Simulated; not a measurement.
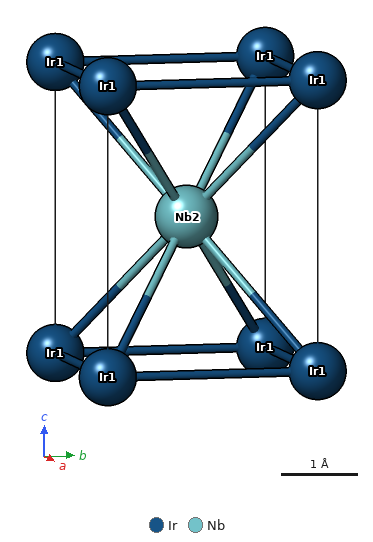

Fig. 1: The structure as given in the input (ball-and-stick view of the cell of the calculation, seen slightly off an axis; atoms are numbered from 1 in the order of the input). Near neighbours in the crystal (not all of them lie inside the picture): Ir has 4 Ir at 2.85 Å and 8 Nb at 2.79 Å; Nb has 8 Ir at 2.79 Å and 4 Nb at 2.85 Å.

## NbIr: a changed input and its effect

System: NbIr (P4/mmm, 2 atoms in the cell).
Method of the first run: Kohn-Sham DFT of a periodic cell, PBE, unnamed-code PAW, no spin polarisation (unnamed code).

The structure derives from an entry of the Crystallography Open Database. Text and figures count atoms from 1; the logs count them from 0 in places.

**Input file, the first run**
```yaml
crystal:
  lattice:
    - [2.850347435, 0.0, 0.0]
    - [0.0, 2.850347435, 0.0]
    - [0.0, 0.0, 3.861]
  atoms:
    - { symbol: Ir, position: [0.0, 0.0, 0.0] }
    - { symbol: Nb, position: [0.5, 0.5, 0.5] }
hamiltonian:
  xc: pbe
  pseudopotentials: { kind: paw }
kpoints:
  mp_grid: { grid: [9, 9, 7] }
scf:
  occupations: { method: fermi_dirac, width: 0.05 }
basis:
  ecutwfc: "250 eV"
output:
  forces: true
  stress: true
  eigenvalues: true
```

Command:
```bash
dft run input.yaml --threads 2 --pin off --max-ram 5632MiB --backend cpu --events-out ev --progress --plain --runs-dir out
```

Hardware: 2 threads of Arm Neoverse V2, 24 GiB of memory available, shared host.

**Output, shortened to warnings, some set-up lines, iterations and results (the first run)**
```
Warning: basis.ecutwfc = 250 eV is below the records' recommended 420 eV, and the density's cutoff is lower with it unless basis.ecutrho_ratio is high enough to keep the records' density cutoff: compare with a run at a higher cutoff
Basis set: ecut = 250 eV, 269 PW (Γ), exchange–correlation on 30×30×40 points (8 copies of the dense FFT grid, shifted against one another)
Symmetry: 16 space group operations
k-points: 60 of 567
Initial density: superposition of atomic densities (neutral atoms: chi_scale 0, normalization atom), corrected by the library's trained network
[...]
SCF iter   1: F=—  HF=-16486.845081 eV  |F-HF|=—  |Δ(HF+E_count)|=         —  Δρ=3.16e-2  dr2=1.36e-1  ethr=1.77e-3  ⟨swp⟩=4.0  Hψ=4464  notcnv=0
SCF iter   2: F=—  HF=-16486.816546 eV  |F-HF|=—  |Δ(HF+E_count)|=   2.85e-2  Δρ=1.66e-2  dr2=3.67e-2  ethr=4.53e-4  ⟨swp⟩=2.0  Hψ=1819  notcnv=0  defer=4
SCF iter   3: F=—  HF=-16486.808212 eV  |F-HF|=—  |Δ(HF+E_count)|=   8.33e-3  Δρ=8.61e-4  dr2=9.06e-5  ethr=1.22e-4  ⟨swp⟩=2.0  Hψ=2266  notcnv=0  defer=4
SCF iter   4: F=—  HF=-16486.808288 eV  |F-HF|=—  |Δ(HF+E_count)|=   7.56e-5  Δρ=1.67e-4  dr2=1.12e-5  ethr=3.02e-7  ⟨swp⟩=2.0  Hψ=2037  notcnv=0  defer=4
SCF iter   5: F=—  HF=-16486.808286 eV  |F-HF|=—  |Δ(HF+E_count)|=   1.69e-6  Δρ=3.01e-5  dr2=2.66e-7  ethr=3.75e-8  ⟨swp⟩=2.6  Hψ=1856  notcnv=0  defer=4
SCF iter   6: F=-16486.808286 eV  HF=-16486.808286 eV  |F-HF|=1.15e-9  |Δ(HF+E_count)|=   6.94e-8  Δρ=7.93e-6  dr2=6.02e-9  ethr=3.33e-10  ⟨swp⟩=4.2  Hψ=3645  notcnv=0
SCF 1 converged in 6 iterations: F = -16486.808286 eV  dr2 = 6.02e-9
SCF converged after 6 iterations
Free energy (F): -16486.808286 eV
Harris-Foulkes:  -16486.808286 eV  (|F-HF|=1.15e-9)
Internal energy: -16486.792330 eV  (E = F + TS)
E sigma→0 (E₀):  -16486.800308 eV
Entropy (-TS):   -0.015957 eV (-7.978 meV/atom)
Fermi energy:    21.845604 eV
--- Per-component energies (eV) ---
  E_band       = -163.631714
  E_kinetic    = 1021.897380
  E_local      = -1847.421549  (includes V_loc(G=0)·N_el)
  E_nonlocal   = 185.726240
  E_hartree    = 663.825961
  E_xc         = -445.296558
  E_vxc        = -515.527177  (∫ρ·V_xc dr)
  E_paw        = -12293.433647  (= ΣΔE_a)
  E_vpaw       = -335.961120  (= ΣTr[D̂ρ^β])
  E_aug_tail   = 0.001955  (compensation charges beyond the density's cutoff)
  E_ewald      = -3772.092111
  E_smearing   = -0.015957  (= −TS)
  E_closure    = 0.000000  (closes the sum)
  Σ components = -16486.808286   (vs F -16486.808286, Δ=0.00e0)
--- Forces (eV/Å), atoms counted from 1 ---
  atom   1  Ir     0.00000000    -0.00000000     0.00000000
  atom   2  Nb     0.00000000     0.00000000     0.00000000
  max |Σ_I F_I| component: 1.97e-31 eV/Å
--- Stress (GPa, compression-positive) ---
        8.019244       0.000000       0.000000
        0.000000       8.019244       0.000000
        0.000000       0.000000      11.512063
  P = ⅓ Tr σ = 9.1835 GPa (91.835 kbar)
```

For the second run the input was changed thus:
```diff
-  pseudopotentials: { kind: paw }
+  pseudopotentials: { kind: paw, source: jth }
-basis:
-  ecutwfc: "250 eV"
```

Predict how the results change.

The total energies belong to different models, so their difference says nothing on which is more stable or more accurate. The pressure goes from 9.18 to 6.06 GPa. The SCF takes 8 iterations against 6. The plane waves at Γ go from 269 to 2837. The two runs start from different initial densities, which also moves the count.

**Output, shortened to warnings, some set-up lines, iterations and results (the second run)**
```
Warning: [file] the checks of this Ir dataset prove no rule for summing its radial tables, as where they were carried onto another mesh than they were made on, and Gregory's rule is taken, under which a leading mesh point left out moves its sums only by what lay on the interval it spanned. That does not make them correct, and they differ from Quantum ESPRESSO's on this file; a re-export a …
Warning: [file] the checks of this Nb dataset prove no rule for summing its radial tables, as where they were carried onto another mesh than they were made on, and Gregory's rule is taken, under which a leading mesh point left out moves its sums only by what lay on the interval it spanned. That does not make them correct, and they differ from Quantum ESPRESSO's on this file; a re-export a …
Basis set: ecut = 1170 eV, 2837 PW (Γ), exchange–correlation on 64×64×90 points (8 copies of the dense FFT grid, shifted against one another)
Symmetry: 16 space group operations
k-points: 60 of 567
Initial density: superposition of atomic densities (chi_scale 0.1, normalization cell, long waves kept (reshape's long-wave potential 0.00 eV rms))
[...]
SCF iter   1: F=—  HF=-15710.681791 eV  |F-HF|=—  |Δ(HF+E_count)|=         —  Δρ=1.70e-1  dr2=1.52e1  ethr=3.10e-3  ⟨swp⟩=13.4  Hψ=8524  notcnv=0
SCF iter   2: F=—  HF=-15709.321867 eV  |F-HF|=—  |Δ(HF+E_count)|=    1.36e0  Δρ=1.12e-1  dr2=7.16e0  ethr=3.10e-3  ⟨swp⟩=2.3  Hψ=2183  notcnv=0  defer=5
SCF iter   3: F=—  HF=-15708.277428 eV  |F-HF|=—  |Δ(HF+E_count)|=    1.04e0  Δρ=8.74e-3  dr2=1.51e-2  ethr=3.10e-3  ⟨swp⟩=3.2  Hψ=2041  notcnv=0  defer=7
SCF iter   4: F=—  HF=-15708.291447 eV  |F-HF|=—  |Δ(HF+E_count)|=   1.40e-2  Δρ=2.33e-3  dr2=1.62e-3  ethr=5.38e-5  ⟨swp⟩=3.0  Hψ=2420  notcnv=0  defer=5
SCF iter   5: F=—  HF=-15708.291371 eV  |F-HF|=—  |Δ(HF+E_count)|=   7.54e-5  Δρ=5.18e-4  dr2=8.35e-5  ethr=5.79e-6  ⟨swp⟩=2.5  Hψ=1949  notcnv=0  defer=5
SCF iter   6: F=—  HF=-15708.291390 eV  |F-HF|=—  |Δ(HF+E_count)|=   1.89e-5  Δρ=1.14e-4  dr2=6.04e-6  ethr=2.98e-7  ⟨swp⟩=3.7  Hψ=1980  notcnv=0  defer=4
SCF iter   7: F=—  HF=-15708.291391 eV  |F-HF|=—  |Δ(HF+E_count)|=   3.57e-7  Δρ=3.04e-5  dr2=1.35e-7  ethr=2.16e-8  ⟨swp⟩=3.0  Hψ=1821  notcnv=0  defer=4
SCF iter   8: F=-15708.291391 eV  HF=-15708.291391 eV  |F-HF|=7.79e-10  |Δ(HF+E_count)|=   1.51e-7  Δρ=5.10e-6  dr2=4.53e-9  ethr=3.57e-10  ⟨swp⟩=11.1  Hψ=7516  notcnv=0
SCF 1 converged in 8 iterations: F = -15708.291391 eV  dr2 = 4.53e-9
SCF converged after 8 iterations
Free energy (F): -15708.291391 eV
Harris-Foulkes:  -15708.291391 eV  (|F-HF|=7.79e-10)
Internal energy: -15708.274906 eV  (E = F + TS)
E sigma→0 (E₀):  -15708.283148 eV
Entropy (-TS):   -0.016485 eV (-8.242 meV/atom)
Fermi energy:    21.371863 eV
--- Per-component energies (eV) ---
  E_band       = -32.733989
  E_kinetic    = 620.629703
  E_local      = -1804.643520  (includes V_loc(G=0)·N_el)
  E_nonlocal   = 936.173217
  E_hartree    = 468.352814
  E_xc         = -279.330553
  E_vxc        = -333.753952  (∫ρ·V_xc dr)
  E_paw        = -12384.523422  (= ΣΔE_a)
  E_vpaw       = -387.845448  (= ΣTr[D̂ρ^β])
  E_aug_tail   = 0.000004  (compensation charges beyond the density's cutoff)
  E_ewald      = -3264.933149
  E_smearing   = -0.016485  (= −TS)
  E_closure    = -0.000000  (closes the sum)
  Σ components = -15708.291391   (vs F -15708.291391, Δ=0.00e0)
--- Forces (eV/Å), atoms counted from 1 ---
  atom   1  Ir     0.00000000     0.00000000     0.00000000
  atom   2  Nb    -0.00000000    -0.00000000     0.00000000
  max |Σ_I F_I| component: 1.58e-30 eV/Å
--- Stress (GPa, compression-positive) ---
        5.303062       0.000000       0.000000
        0.000000       5.303062       0.000000
        0.000000       0.000000       7.570407
  P = ⅓ Tr σ = 6.0588 GPa (60.588 kbar)
```

**The two runs side by side**

| quantity | the first run | the second run |
| --- | --- | --- |
| outcome | converged | converged |
| free energy per atom (eV) | −8243.4041 | −7854.1457 |
| energy per atom, smearing taken to zero (eV) | −8243.4002 | −7854.1416 |
| gap on the mesh (eV) | 0.00 | 0.00 |
| pressure (GPa) | 9.18 | 6.06 |
| largest force (eV/Å) | 0.000 | 0.000 |
| SCF iterations | 6 | 8 |
| irreducible k-points | 60 | 60 |
| plane waves at Γ | 269 | 2837 |
| wall time (shared host) | 0.56 s | 4.4 s |

For both runs: Spin–orbit coupling is left out, which matters for Ir. For the first run: Warnings: the cutoff is below the recommended one. For the second run: The cell is under a pressure of 6.1 GPa at this level, so it is not at its volume of zero pressure.
